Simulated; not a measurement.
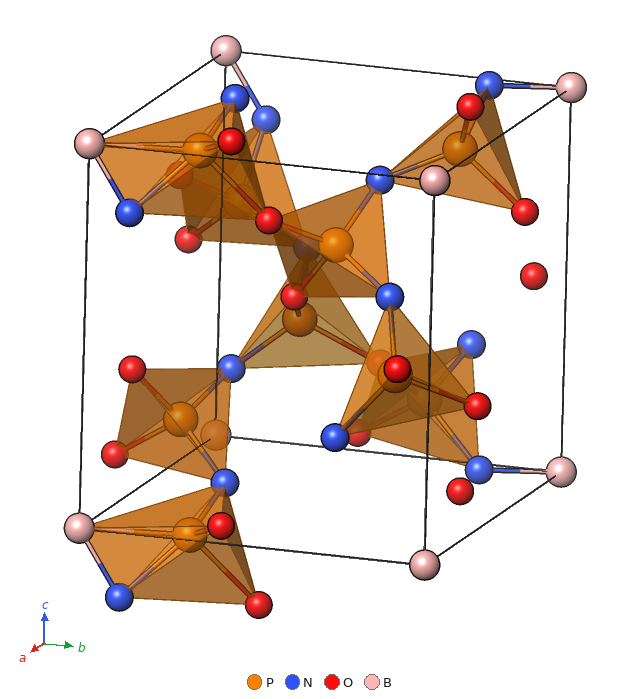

Structure drawing (polyhedral), viewed slightly off an axis. The lines enclose the simulation cell; boundary atoms appear with their images. Some atoms of the next cells are drawn as well.

Unit-cell dimensions: a = 6.67 Å, b = 6.68 Å, c = 7.06 Å, α = 90.00°, β = 94.04°, γ = 90.00°.

The composition is BP8N8O8.

Q: Give the coordination environment of O.

A: Two P in a bent arrangement at about 1.6 to 1.8 Å.

Q: What extended units do the bonds make?

A: The bonds build a three-dimensional framework.

It derives from a structure listed in the Materials Project, repeated into a supercell with a point defect put in. Later steps of the study changed the cell or its atoms. The atoms were relaxed in a fixed cell with DFT PBE, scalar-relativistic, plane waves, PAW.

The PBE relaxation behind this (25 atoms in its input) needed 5.6 min on 4 threads of Intel Xeon at 2.5 GHz (Skylake/Cascade Lake), with a peak memory of 0.84 GiB. The host was shared with other jobs. The program was a development build.
